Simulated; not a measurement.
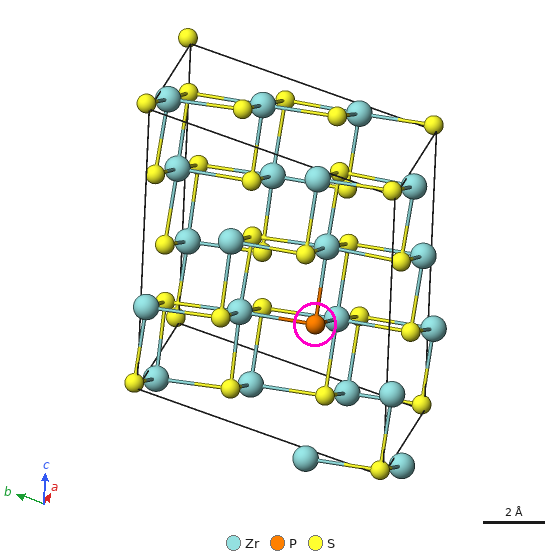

Drawn in the ball-and-stick manner and seen from a general direction. The supercell is outlined; an atom on or near a face, edge or corner is repeated at each equivalent position. The host is ZrS₂, in a cell of 27 sites, and the cell carries a charge of +1. A ring marks the defect's site.

### Which defect is modelled here, and what are its neighbours?

Phosphorus on a sulfur site (a substitutional impurity). It is bonded to three Zr in a trigonal pyramidal arrangement at about 2.6 Å. Some metal-metal contacts may not be counted.

The atoms were relaxed in the host's cell with DFT PBE, scalar-relativistic, plane waves, PAW.

The PBE relaxation behind this (27 atoms in its input) needed 2.9 min on 4 threads of Arm Neoverse V1, with a peak memory of 2 GiB. The machine was shared, so the time is rough. The program was a development build.
